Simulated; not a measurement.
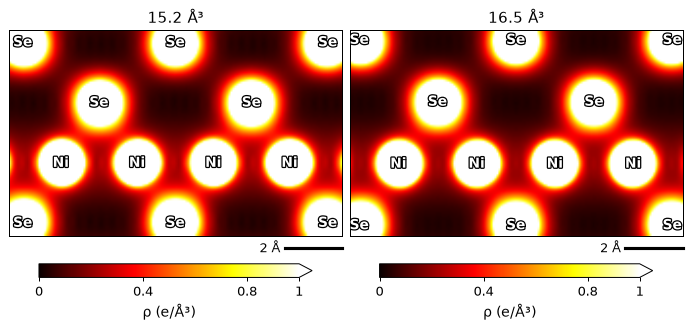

NiSe. The valence charge density (pseudo) of cells scaled evenly to different volumes (given per atom above each panel), on the (110) plane of each (indices in the axes of the cell below), at one length scale and on one colour scale.

The program warned that a starting moment wasn't kept; spin-polarised, but the moments vanished.

The calculation used an electronic-structure code, Kohn-Sham DFT of a periodic cell, PBE, built-in PAW.

Core electrons are frozen (PAW), and the valence fields are smoothed inside the atomic spheres.

The largest cell:

```
CELL_PARAMETERS angstrom
3.73311 0.00000 0.00000
-1.86655 3.23297 0.00000
0.00000 0.00000 5.46125
ATOMIC_POSITIONS crystal
Se 0.66667 0.33333 0.75000
Se 0.33333 0.66667 0.25000
Ni 0.00000 0.00000 0.50000
Ni 0.00000 0.00000 0.00000
```

| volume (Å³/atom) | Ni–Se contact in the plane (Å) | ρ at its midpoint (e/Å³) | pressure (GPa) | 
| --- | --- | --- | --- |
| 15.23 | 2.485 | 0.419 | 2.3 | 
| 15.55 | 2.502 | ? | ? | 
| 16.48 | 2.551 | 0.374 | −6.0 | 

Question: What values belong in the row with question marks?

Answer: Over the known rows ln ρ falls by 1.72 per Å of Ni–Se distance (the line through the two), which gives 0.407 e/Å³ at 2.502 Å; the calculation gives 0.409 e/Å³. For the pressure, a straight line in volume between the neighbouring rows gives 0.2 GPa; the calculation gives −0.2, lower because pressure rises ever faster on compression.

Run times: 3 timed runs behind this (PBE single point; inputs of 4 atoms) took 10 to 21 s of wall time each, on 2 threads of Intel Xeon at 2.5 GHz (Skylake/Cascade Lake). Launch command: `dft run input.yaml --threads 2 --pin off --max-ram 5120MiB --backend cpu --events-out ev --progress --plain --runs-dir out`. The hosts were shared, and the program was a development build.
